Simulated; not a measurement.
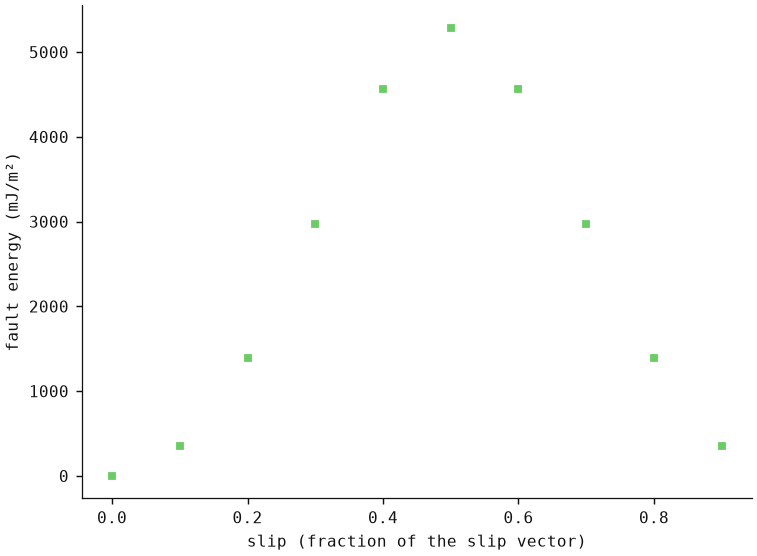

The figure shows the fault energy against slip.

Method: rigid slide of a crystal across a plane by tilting cell vector c, one fault a cell, unrelaxed, by plane-wave density functional theory with PAW datasets, free energies less that of the undisturbed cell; scalar-relativistic. Level: r2SCAN, no spin polarisation.

**For which of these solids was it computed?**
A. AlGaN₂, P-4m2 (No. 115), 10.9 Å³/atom
B. W, Fm-3m (No. 225), 16.7 Å³/atom
C. SiO₂, P3_121 (No. 152), 12.6 Å³/atom

A, AlGaN₂: fault energy from 0.0 mJ/m² to 5288.9 mJ/m². The others give: SiO₂, fault energy from 0.0 mJ/m² to 14100.4 mJ/m²; W, fault energy from −5.9 mJ/m² to 2282.9 mJ/m².

For AlGaN₂, limits of the calculation: odd k mesh can miss points on the zone edge.

For SiO₂, limits of the calculation: odd k mesh can miss points on the zone edge.

For W, limits of the calculation: reference crystal is not relaxed.

Cost: 17 of the runs behind this (r2SCAN single point; inputs of 6 to 18 atoms) needed 12 to 61 s of wall time each (median 30 s), on 2 threads of various AMD EPYC and Arm Neoverse processors. The hosts were shared, and the program was a development build.
